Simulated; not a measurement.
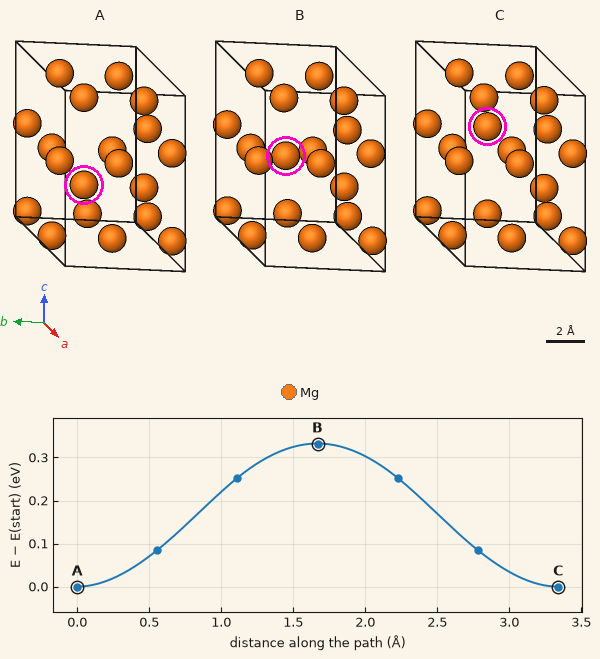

A search for the minimum-energy path of a defect cell of composition Mg with a Mg vacancy (15 atoms in the cell) by the nudged elastic band. Images are numbered from 0 (start) to 6 (end). Frames A to C are images 0, 3, 6. The picture is a spheres-only view of the reduced simulation cell (origin moved), seen from a free direction. The moving atom is ringed, with any periodic copies. Lengths and directions refer to the drawn axes.

All numbers below come from DFT, PAW plane waves, PBE. Run with plane-wave cutoff 420 eV; k-point mesh 3 × 3 × 2; Gaussian smearing 0.1 eV; 5 movable images; climbing image; force threshold 0.1 eV/Å; iteration limit 40.

### Describe the mechanism and the energy profile.

The barrier is about 0.33 eV in both directions, with image 3 at the top; the ends have the same energy. It is a vacancy jump: a nearby atom moves into the empty site and leaves its own site empty. A Mg atom travels furthest, 3.19 Å from end to end, roughly along [−2 −1 2], on a straight line. At the highest image its nearest neighbour (Mg) is 3.02 Å away, against 3.21 Å at the start, and the surrounding atoms stand up to 0.23 Å off the mean of their end positions. The band converged in 3 iterations. The largest component of the band force went from 0.54 to 0.029 eV/Å. The climbing image converged on the top of the path. Its curvatures weren't checked. The force threshold of 0.1 eV/Å is loose, so the barrier is approximate.

Limits of the set-up: the periodic images lie only 6.5 Å apart, so the values are limited by the cell's size.

The run behind this (15 atoms in its input) took 3.5 min of wall time on 4 threads of Arm Neoverse V1, with a peak memory of 2.1 GiB. Command: `dft run input.yaml --threads 4 --pin off --max-ram 8192MiB --backend cpu --events-out ev --progress --plain --runs-dir out`. The host was shared with other jobs. The program was a development build.
